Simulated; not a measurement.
**Energy of TaRu along a shift of atoms along one path**

System: TaRu (2 atoms in the cell).
Method: DFT r2SCAN, scalar-relativistic, plane waves, PAW, no spin polarisation.

The 6 runs differ only in the geometry, by a shift of atoms along one path in a fixed cell. The shift s is measured from run 4: Ta1 moves along the Cartesian direction (0.71, 0.71, 0.00). The structure derives from an entry of the Crystallography Open Database.

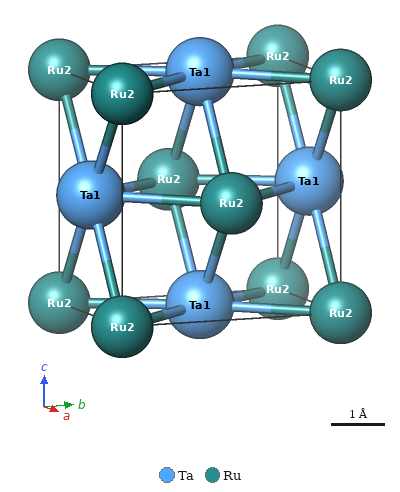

Figure 1. The structure of run 4 (ball-and-stick view of the cell 2 times as large as that of the calculation, set on its symmetry axes, seen slightly off an axis; atoms are numbered from 1 in the order of the input).

**Input of run 4**
```yaml
crystal:
  lattice:
    - [3.187, 0.0, 0.0]
    - [0.0, 3.187, 0.0]
    - [0.0, 0.0, 3.187]
  atoms:
    - { symbol: Ta, position: [0.5138670141, 0.5138670141, 0.5] }
    - { symbol: Ru, position: [0.0, 0.0, 0.0] }
basis:
  ecutwfc: 500
kpoints:
  mp_grid: { grid: [16, 16, 16] }
hamiltonian:
  xc: r2scan
scf:
  occupations: { method: gaussian, width: 0.15 }
output:
  forces: true
  stress: true
  eigenvalues: true
```

Command:
```bash
dft run input.yaml --threads 1 --pin off --max-ram 2560MiB --backend cpu --events-out ev --progress --plain --runs-dir out
```

Run 5 differs from it as follows:
```diff
-    - { symbol: Ta, position: [0.5138670141, 0.5138670141, 0.5] }
+    - { symbol: Ta, position: [0.5166404169, 0.5166404169, 0.5] }
```

**Results, with one run withheld**

| run | shift s of Ta1 (Å) | free energy per atom, from the lowest run given (meV) | pressure (GPa) | force along the path (eV/Å) |
| --- | --- | --- | --- | --- |
| 1 | −0.1625 | 9.20 | −6.91 | 0.402 |
| 2 | −0.1125 | 1.81 | −7.43 | 0.193 |
| 3 | −0.0375 | 0.00 | −7.56 | −0.096 |
| 4 | 0.0000 | 3.17 | −7.34 | −0.243 |
| 5 | 0.0125 | ? | ? | ? |
| 6 | 0.0250 | 6.86 | −7.08 | −0.347 |

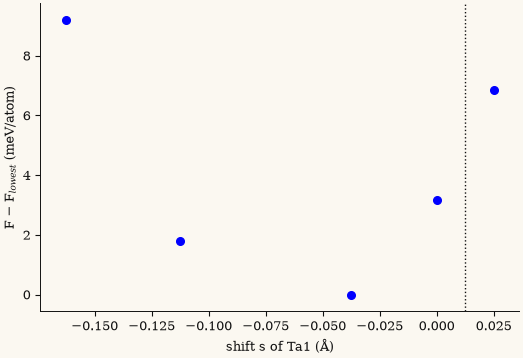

Figure 2. Free energy per atom of the runs given; the dotted line marks run 5.

What should run 5 give?

A cubic polynomial in the coordinate, fitted to the 5 runs given, misses them by at most 0.02 meV per atom. With x = s + 0.0575, it reads F = −0.60706 + 9.9223 x + 979.13 x² − 44.887 x³ (meV per atom). At run 5 it gives 4.87 meV per atom, and the run itself gives 4.85. The slope of the fit gives a force −dF/ds of −0.293 eV/Å along the path (summed over the atoms that move), and the printed forces give −0.295 eV/Å. The fit has its minimum at s = −0.0626 Å.

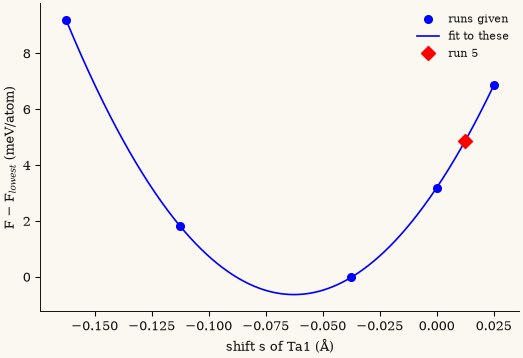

Figure 3. The fit and the withheld run.

**Output, shortened to warnings, some set-up lines, iterations and results (run 5)**
```
Basis set: ecut = 500 eV, 799 PW (Γ), exchange–correlation on 96×96×96 points (64 copies of the dense FFT grid, shifted against one another)
Symmetry: 4 space group operations
k-points: 657 of 4096 (time reversal used)
Initial density: superposition of atomic densities (neutral atoms: chi_scale 0, normalization atom), corrected by the library's trained network
[...]
SCF iter   1: F=—  HF=-15835.618302 eV  |F-HF|=—  |Δ(HF+E_count)|=         —  Δρ=9.15e-3  dr2=9.68e-3  dr2_τ=3.04e-2  ethr=1.77e-3  ⟨swp⟩=4.9  Hψ=53417  notcnv=0
SCF iter   2: F=—  HF=-15835.635790 eV  |F-HF|=—  |Δ(HF+E_count)|=   1.75e-2  Δρ=5.50e-3  dr2=9.65e-3  dr2_τ=6.72e-4  ethr=3.34e-5  ⟨swp⟩=2.0  Hψ=26734  notcnv=0
SCF iter   3: F=—  HF=-15835.641442 eV  |F-HF|=—  |Δ(HF+E_count)|=   5.65e-3  Δρ=1.07e-2  dr2=5.75e-2  dr2_τ=4.84e-3  ethr=3.33e-5  ⟨swp⟩=2.0  Hψ=16933  notcnv=0  recentre
SCF iter   4: F=—  HF=-15835.635678 eV  |F-HF|=—  |Δ(HF+E_count)|=   5.76e-3  Δρ=2.95e-3  dr2=8.32e-4  dr2_τ=1.06e-4  ethr=3.33e-5  ⟨swp⟩=2.0  Hψ=16773  notcnv=0
SCF iter   5: F=—  HF=-15835.636102 eV  |F-HF|=—  |Δ(HF+E_count)|=   4.24e-4  Δρ=4.10e-4  dr2=7.13e-5  dr2_τ=5.09e-6  ethr=2.87e-6  ⟨swp⟩=2.7  Hψ=22086  notcnv=0
SCF iter   6: F=—  HF=-15835.636113 eV  |F-HF|=—  |Δ(HF+E_count)|=   1.13e-5  Δρ=1.34e-4  dr2=9.63e-6  dr2_τ=4.68e-7  ethr=2.46e-7  ⟨swp⟩=1.0  Hψ=12467  notcnv=0
SCF iter   7: F=—  HF=-15835.636112 eV  |F-HF|=—  |Δ(HF+E_count)|=   4.03e-7  Δρ=1.80e-5  dr2=1.03e-7  dr2_τ=1.45e-8  ethr=3.32e-8  ⟨swp⟩=1.1  Hψ=12610  notcnv=0
SCF iter   8: F=-15835.636112 eV  HF=-15835.636112 eV  |F-HF|=5.52e-8  |Δ(HF+E_count)|=   2.58e-8  Δρ=1.02e-5  dr2=6.49e-8  dr2_τ=3.86e-9  ethr=3.45e-10  ⟨swp⟩=4.9  Hψ=43162  …
SCF 1 converged in 8 iterations: F = -15835.636112 eV  dr2 = 6.49e-8
SCF converged after 8 iterations
Free energy (F): -15835.636112 eV
Harris-Foulkes:  -15835.636112 eV  (|F-HF|=5.52e-8)
Internal energy: -15835.600483 eV  (E = F + TS)
E sigma→0 (E₀):  -15835.618298 eV
Entropy (-TS):   -0.035629 eV (-17.815 meV/atom)
Fermi energy:    21.077325 eV
--- Per-component energies (eV) ---
  E_band       = -216.665876
  E_kinetic    = 879.311808
  E_local      = -1962.531212  (includes V_loc(G=0)·N_el)
  E_nonlocal   = 357.105376
  E_hartree    = 658.233616
  E_xc         = -388.216098
  E_vxc        = -488.318674  (∫ρ·V_xc dr)
  E_paw        = -11901.706255  (= ΣΔE_a)
  E_vpaw       = -348.692470  (= ΣTr[D̂ρ^β])
  E_aug_tail   = 0.000166  (compensation charges beyond the density's cutoff)
  E_vtau       = 29.985657  (kinetic-family band-sum trace: ∫τ·v_τ [+ j·A + Jᵃ·Aᵃ] dr)
  E_ewald      = -3476.730649
  E_core_change = -1.067236  (= ΣΔE_core)
  E_smearing   = -0.035629  (= −TS)
  E_closure    = 0.000000  (closes the sum)
  Σ components = -15835.636112   (vs F -15835.636112, Δ=0.00e0)
--- Forces (eV/Å), atoms counted from 1 ---
  atom   1  Ta    -0.20832016    -0.20832016     0.00000000
  atom   2  Ru     0.20831946     0.20831946     0.00000000
  max |Σ_I F_I| component: 6.96e-7 eV/Å
--- Stress (GPa, compression-positive) ---
       -7.315696       0.106039       0.000000
        0.106039      -7.315696       0.000000
        0.000000       0.000000      -7.021382
  P = ⅓ Tr σ = -7.2176 GPa (-72.176 kbar)
```

Notes: Spin–orbit coupling is left out, which matters for Ta.

Cost: 6 timed runs behind this (r2SCAN single point; inputs of 2 atoms) needed 73 to 95 s of wall time each (median 80 s), on one thread of Arm Neoverse V2. The hosts were shared, and the program was a development build.
